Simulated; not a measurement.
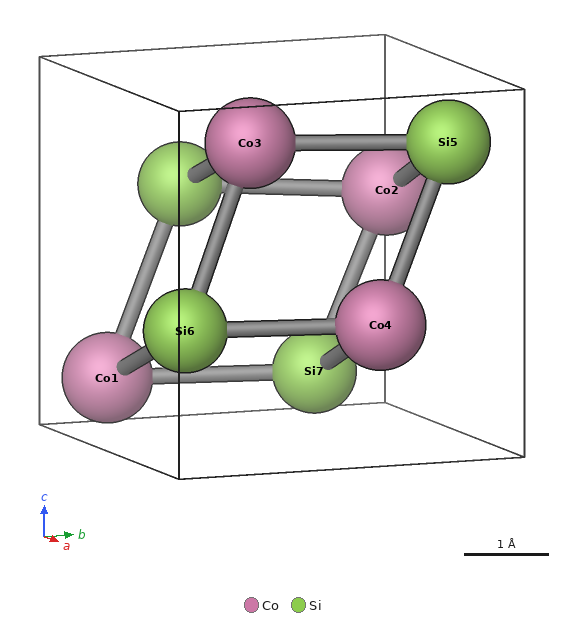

The structure (ball-and-stick view of the cell of the calculation, seen slightly off an axis; atoms are numbered from 1 in the order of the input).

**Two runs on CoSi**

System: CoSi (P1, 8 atoms in the cell).
Method of the first run: DFT PBE, scalar-relativistic, plane waves, PAW, spin-polarised.

The structure derives from an entry of the Crystallography Open Database. Text and figures count atoms from 1; the logs count them from 0 in places.

### The input, the first run
```yaml
crystal:
  lattice:
    - [4.438, 0.0, 0.0]
    - [0.0, 4.438, 0.0]
    - [0.0, 0.0, 4.438]
  atoms:
    - { symbol: Co, position: [0.14, 0.14, 0.14] }
    - { symbol: Co, position: [0.36, 0.86, 0.64] }
    - { symbol: Co, position: [0.6400938739, 0.3516689128, 0.8390642531] }
    - { symbol: Co, position: [0.86, 0.64, 0.36] }
    - { symbol: Si, position: [0.843, 0.843, 0.843] }
    - { symbol: Si, position: [0.657, 0.157, 0.343] }
    - { symbol: Si, position: [0.343, 0.657, 0.157] }
    - { symbol: Si, position: [0.157, 0.343, 0.657] }
magnetization:
  spin_polarized: true
basis:
  ecutwfc: 500
  fft_grid_basis: typed
kpoints:
  mp_grid: { grid: [8, 8, 8] }
hamiltonian:
  xc: pbe
  pseudopotentials: { kind: paw }
scf:
  occupations: { method: gaussian, width: 0.05 }
output:
  forces: true
  stress: true
  eigenvalues: true
  bader: true
  write_density: true
  volumetric_format: npy
  populations: true
```

Command:
```bash
dft run input.yaml --threads 2 --pin off --max-ram 4096MiB --backend cpu --events-out ev --progress --plain --runs-dir out
```

Hardware: 2 threads of Intel Xeon @ 2.50GHz (Skylake/Cascade Lake), 32 GiB of memory available, shared host.

### Output, shortened to warnings, some set-up lines, iterations and results (the first run)
```
Basis set: ecut = 500 eV, 2205 PW (Γ), exchange–correlation on 72×72×72 points (8 copies of the dense FFT grid, shifted against one another)
Symmetry: 1 space group operations
k-points: 260 of 512 (time reversal used)
Initial density: superposition of atomic densities (chi_scale 0.1, normalization cell, long waves kept (reshape's long-wave potential 0.00 eV rms))
[...]
SCF iter   1: F=—  HF=-23054.570417 eV  |F-HF|=—  |Δ(HF+E_count)|=         —  Δρ=4.74e-2 (↑4.74e-2 ↓4.74e-2)  dr2=9.82e0  dr2_m=0.00e0  M=0.000 μB ∫|m|=0.000 μB  β_m=0.30  …
SCF iter   2: F=—  HF=-23053.471919 eV  |F-HF|=—  |Δ(HF+E_count)|=    1.10e0  Δρ=2.53e-2 (↑2.53e-2 ↓2.53e-2)  dr2=1.77e0  dr2_m=0.00e0  M=0.000 μB ∫|m|=0.000 μB  β_m=0.31  …
SCF iter   3: F=—  HF=-23053.125555 eV  |F-HF|=—  |Δ(HF+E_count)|=   3.46e-1  Δρ=1.56e-2 (↑1.56e-2 ↓1.56e-2)  dr2=1.31e0  dr2_m=0.00e0  M=0.000 μB ∫|m|=0.000 μB  β_m=0.38  …
SCF iter   4: F=—  HF=-23052.730785 eV  |F-HF|=—  |Δ(HF+E_count)|=   3.95e-1  Δρ=2.03e-2 (↑2.03e-2 ↓2.03e-2)  dr2=1.12e0  dr2_m=0.00e0  M=0.000 μB ∫|m|=0.000 μB  β_m=0.33  …
SCF iter   5: F=—  HF=-23047.620467 eV  |F-HF|=—  |Δ(HF+E_count)|=    5.11e0  Δρ=1.45e-1 (↑1.15e-1 ↓1.45e-1)  dr2=9.42e-1  dr2_m=1.36e1  M=6.021 μB ∫|m|=6.021 μB  …
[... 16 lines ...]
SCF iter  22: F=—  HF=-23052.641012 eV  |F-HF|=—  |Δ(HF+E_count)|=   3.31e-8  Δρ=1.00e-5 (↑1.00e-5 ↓1.00e-5)  dr2=2.55e-7  dr2_m=0.00e0  M=0.000 μB ∫|m|=0.000 μB  β_m=0.64  …
SCF iter  23: F=—  HF=-23052.641012 eV  |F-HF|=—  |Δ(HF+E_count)|=   1.36e-7  Δρ=2.96e-5 (↑2.96e-5 ↓2.96e-5)  dr2=2.41e-6  dr2_m=0.00e0  M=0.000 μB ∫|m|=0.000 μB  β_m=0.48  …
SCF iter  24: F=—  HF=-23052.641012 eV  |F-HF|=—  |Δ(HF+E_count)|=   7.30e-8  Δρ=1.82e-5 (↑1.82e-5 ↓1.82e-5)  dr2=9.18e-7  dr2_m=0.00e0  M=0.000 μB ∫|m|=0.000 μB  β_m=0.39  …
SCF iter  25: F=-23052.641012 eV  HF=-23052.641012 eV  |F-HF|=5.13e-8  |Δ(HF+E_count)|=   5.74e-8  Δρ=6.04e-6 (↑6.04e-6 ↓6.04e-6)  dr2=7.79e-8  dr2_m=0.00e0  M=0.000 μB …
SCF 1 converged in 25 iterations: F = -23052.641012 eV  dr2 = 7.79e-8
SCF converged after 25 iterations
Magnetization: 0.0000 μB (42.0000 up, 42.0000 down)
Absolute magnetization: 0.0000 μB (∫|ρ↑−ρ↓|)
Spin contamination: 0.0000 ħ² per cell (⟨S²⟩ above its minimum at these occupations)
Per-site moments (μB) at R_I (Å): [(0.0, 0.941734167307408), (0.0, 0.941734167307408), (0.0, 0.9452422871441459), (0.0, 0.941734167307408), (0.0, 0.941734167307408), (0.0, 0.941734167307408), (0.0, 0.959642209775772), (0.0, 0.941734167307408)]
Free energy (F): -23052.641012 eV
Harris-Foulkes:  -23052.641012 eV  (|F-HF|=5.13e-8)
Internal energy: -23052.639188 eV  (E = F + TS)
E sigma→0 (E₀):  -23052.640100 eV
Entropy (-TS):   -0.001824 eV (-0.228 meV/atom)
Fermi energy:    16.606100 eV
--- Per-component energies (eV) ---
  E_band       = -953.402037
  E_kinetic    = 2009.975738
  E_local      = -14251.611947  (includes V_loc(G=0)·N_el)
  E_nonlocal   = 1922.068319
  E_hartree    = 6185.378794
  E_xc         = -869.363651
  E_vxc        = -1025.146903  (∫ρ·V_xc dr)
  E_paw        = -8119.181082  (= ΣΔE_a)
  E_vpaw       = -1979.480629  (= ΣTr[D̂ρ^β])
  E_aug_tail   = 0.000162  (compensation charges beyond the density's cutoff)
  E_ewald      = -9929.905520
  E_smearing   = -0.001824  (= −TS)
  E_closure    = 0.000000  (closes the sum)
  Σ components = -23052.641012   (vs F -23052.641012, Δ=0.00e0)
--- Forces (eV/Å), atoms counted from 1 ---
  atom   1  Co     0.18853195     0.20167262     0.08712800
  atom   2  Co    -0.24355083    -0.31849307     0.11624360
  atom   3  Co     0.22368447     0.25545079     0.92706679
  atom   4  Co    -0.20651570     0.16867598    -0.38402455
  atom   5  Si    -0.07662995    -0.12678421    -0.09034042
  atom   6  Si     0.02380392     0.03645530    -0.37344694
  atom   7  Si     0.16942173    -0.16176695    -0.16356850
  atom   8  Si    -0.07872383    -0.05520964    -0.11906706
  max |Σ_I F_I| component: 2.18e-5 eV/Å
--- Stress (GPa, compression-positive) ---
       -0.386631       0.234537       0.353748
        0.234537      -0.345786       0.300896
        0.353748       0.300896      -0.524505
  P = ⅓ Tr σ = -0.4190 GPa (-4.190 kbar)
--- Löwdin populations: 8 sites ---
  site symbol       q [e]    m [muB]
     0     Co     16.6328     0.0000
     1     Co     16.6323     0.0000
     2     Co     16.6311     0.0000
     3     Co     16.6311     0.0000
     4     Si      4.0983     0.0000
     5     Si      4.0953     0.0000
     6     Si      4.1018     0.0000
     7     Si      4.0956     0.0000
  spilling = 0.012876 (of n_electrons = 84.000000)
--- Bader charges: 8 sites ---
  site symbol  charge [e]  shift [e]    m [muB]
     0     Co     -0.4234     0.0020     0.0000
     1     Co     -0.4094     0.0020     0.0000
[...]
```

For the second run the input was changed thus:
```diff
-    - { symbol: Co, position: [0.14, 0.14, 0.14] }
-    - { symbol: Co, position: [0.36, 0.86, 0.64] }
-    - { symbol: Co, position: [0.6400938739, 0.3516689128, 0.8390642531] }
-    - { symbol: Co, position: [0.86, 0.64, 0.36] }
+    - { symbol: Co, position: [0.14, 0.14, 0.14], spin: 3.0 }
+    - { symbol: Co, position: [0.36, 0.86, 0.64], spin: 3.0 }
+    - { symbol: Co, position: [0.64, 0.36, 0.86], spin: 3.0 }
+    - { symbol: Co, position: [0.86, 0.64, 0.36], spin: 3.0 }
+  elf: true
```

How does the second run compare with the first run?

With the same functional and potentials, the second run lies 4.8 meV per atom lower. The largest force goes from 0.987 to 0.264 eV/Å. The SCF takes 12 iterations against 25. The irreducible k-points go from 260 to 45. On the same kind of shared host the second run took about 0.34 times as long.

### Output, shortened to warnings, some set-up lines, iterations and results (the second run)
```
WARN: the starting moments were not kept: the SCF closed with an absolute magnetisation of 3.4e-6 μB, where they sum to 12 μB in size (4 sites). That is at most 0.1 of that sum. Measured as dr2_m measures the in/out step, that magnetisation stands 2.6e-12 eV from none, at or under the dr2_threshold of 1.0e-7 eV: it is no larger than a step whose dr2_m would equal this threshold. The system may …
Basis set: ecut = 500 eV, 2205 PW (Γ), exchange–correlation on 72×72×72 points (8 copies of the dense FFT grid, shifted against one another)
Symmetry: 12 space group operations
k-points: 45 of 512 (time reversal used)
Initial density: superposition of atomic densities (chi_scale 0.1, normalization cell)
[...]
SCF iter   1: F=—  HF=-23050.483949 eV  |F-HF|=—  |Δ(HF+E_count)|=         —  Δρ=2.65e-1 (↑2.65e-1 ↓1.72e-1)  dr2=5.56e0  dr2_m=3.76e1  M=2.251 μB ∫|m|=3.221 μB  β_m=0.30  …
SCF iter   2: F=—  HF=-23048.320151 eV  |F-HF|=—  |Δ(HF+E_count)|=    2.16e0  Δρ=2.05e-1 (↑1.94e-1 ↓2.05e-1)  dr2=1.10e0  dr2_m=3.17e1  M=0.632 μB ∫|m|=1.499 μB  β_m=0.65  …
SCF iter   3: F=—  HF=-23053.293823 eV  |F-HF|=—  |Δ(HF+E_count)|=    4.97e0  Δρ=7.56e-2 (↑7.56e-2 ↓4.30e-2)  dr2=8.23e-1  dr2_m=2.64e0  M=0.083 μB ∫|m|=0.477 μB  β_m=0.76  …
SCF iter   4: F=—  HF=-23053.032677 eV  |F-HF|=—  |Δ(HF+E_count)|=   2.61e-1  Δρ=3.92e-2 (↑3.92e-2 ↓1.22e-2)  dr2=1.86e0  dr2_m=1.75e-1  M=-0.042 μB ∫|m|=0.052 μB  β_m=0.71  …
SCF iter   5: F=—  HF=-23052.705055 eV  |F-HF|=—  |Δ(HF+E_count)|=   3.28e-1  Δρ=1.30e-2 (↑6.49e-3 ↓1.30e-2)  dr2=1.23e-1  dr2_m=6.79e-2  M=0.032 μB ∫|m|=0.118 μB  β_m=0.83  …
SCF iter   6: F=—  HF=-23052.675858 eV  |F-HF|=—  |Δ(HF+E_count)|=   2.92e-2  Δρ=5.57e-3 (↑5.57e-3 ↓4.84e-3)  dr2=5.42e-2  dr2_m=1.20e-4  M=0.003 μB ∫|m|=0.016 μB  β_m=0.91  …
SCF iter   7: F=—  HF=-23052.678736 eV  |F-HF|=—  |Δ(HF+E_count)|=   2.88e-3  Δρ=4.13e-3 (↑1.50e-3 ↓4.13e-3)  dr2=4.05e-3  dr2_m=6.19e-3  M=-0.014 μB ∫|m|=0.035 μB  β_m=0.96  …
SCF iter   8: F=—  HF=-23052.679191 eV  |F-HF|=—  |Δ(HF+E_count)|=   4.55e-4  Δρ=1.56e-3 (↑1.35e-3 ↓1.56e-3)  dr2=3.62e-5  dr2_m=1.68e-3  M=-0.007 μB ∫|m|=0.018 μB  β_m=0.98  …
SCF iter   9: F=—  HF=-23052.679147 eV  |F-HF|=—  |Δ(HF+E_count)|=   4.37e-5  Δρ=3.15e-4 (↑3.15e-4 ↓1.80e-4)  dr2=1.25e-5  dr2_m=4.86e-5  M=-0.001 μB ∫|m|=0.003 μB  β_m=0.99  …
SCF iter  10: F=—  HF=-23052.679144 eV  |F-HF|=—  |Δ(HF+E_count)|=   3.74e-6  Δρ=1.98e-5 (↑1.98e-5 ↓5.48e-6)  dr2=1.78e-7  dr2_m=1.12e-7  M=-0.000 μB ∫|m|=0.000 μB  β_m=0.99  …
SCF iter  11: F=—  HF=-23052.679144 eV  |F-HF|=—  |Δ(HF+E_count)|=   4.81e-8  Δρ=3.23e-6 (↑3.23e-6 ↓3.04e-6)  dr2=2.83e-8  dr2_m=7.25e-11  M=0.000 μB ∫|m|=0.000 μB  β_m=1.00  …
SCF iter  12: F=-23052.679144 eV  HF=-23052.679144 eV  |F-HF|=6.77e-9  |Δ(HF+E_count)|=   5.76e-9  Δρ=1.77e-6 (↑1.77e-6 ↓1.67e-6)  dr2=7.75e-9  dr2_m=4.02e-12  M=0.000 μB …
SCF 1 converged in 12 iterations: F = -23052.679144 eV  dr2 = 7.75e-9
WARN: the starting moments were not kept: the SCF closed with an absolute magnetisation of 3.4e-6 μB, where they sum to 12 μB in size (4 sites). That is at most 0.1 of that sum. Measured as dr2_m measures the in/out step, that magnetisation stands 2.6e-12 eV from none, at or under the dr2_threshold …
SCF converged after 12 iterations
Magnetization: 0.0000 μB (42.0000 up, 42.0000 down)
Absolute magnetization: 0.0000 μB (∫|ρ↑−ρ↓|, with the PAW one-centre terms)
Spin contamination: 0.0000 ħ² per cell (⟨S²⟩ above its minimum at these occupations)
Per-site moments (μB) at R_I (Å): [(4.1338377516247696e-7, 0.941734167307408), (4.133837749763182e-7, 0.941734167307408), (4.133837753911636e-7, 0.941734167307408), (4.133837750194392e-7, 0.941734167307408), (3.697642698804301e-8, 0.941734167307408), (3.697642702615887e-8, 0.941734167307408), …
Free energy (F): -23052.679144 eV
Harris-Foulkes:  -23052.679144 eV  (|F-HF|=6.77e-9)
Internal energy: -23052.677017 eV  (E = F + TS)
E sigma→0 (E₀):  -23052.678080 eV
Entropy (-TS):   -0.002127 eV (-0.266 meV/atom)
Fermi energy:    16.613478 eV
--- Per-component energies (eV) ---
  E_band       = -953.399797
  E_kinetic    = 2009.894371
[...]
```

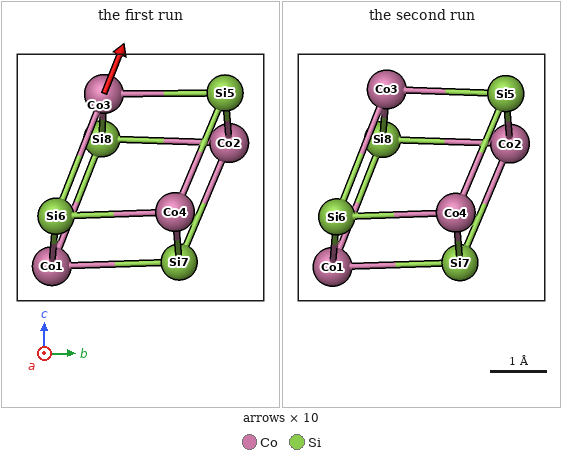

The two input geometries at one scale (ball-and-stick view of the cell of the calculation, along the a axis). The red arrows on the first give the shifts of the atoms relative to the cell, magnified 10 times. The largest move is that of Co3, 0.10 Å. Si stays in place. The cell doesn't change. Among the contacts that change: Co3–Si6 2.366 → 2.466 Å, Co3–Si7 2.359 → 2.283 Å, Co3–Si5 2.431 → 2.466 Å, Co3–Si8 2.291 → 2.326 Å.

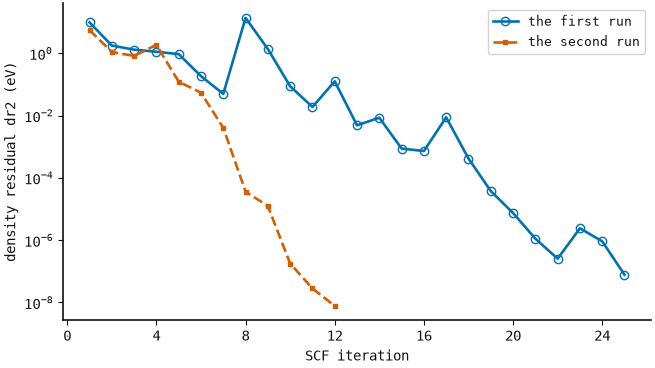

Convergence of the two runs: density residual dr2 against the SCF iteration. The first run takes 25 iterations in all, and the second run takes 12.

### The two runs side by side

```tsv
quantity	the first run	the second run
outcome	converged	converged
free energy per atom (eV)	−2881.5801	−2881.5849
gap on the mesh (eV)	0.00	0.00
net moment of the cell (μB)	0.00	0.00
absolute moment of the cell (μB)	0.00	0.00
pressure (GPa)	−0.42	−0.29
largest force (eV/Å)	0.987	0.264
SCF iterations	25	12
irreducible k-points	260	45
plane waves at Γ	2205	2205
wall time (shared host)	6.1 min	2.1 min
```

For the first run: Warnings: spin is on but no starting moments are given. For the second run: Warnings: starting moments were lost or changed.
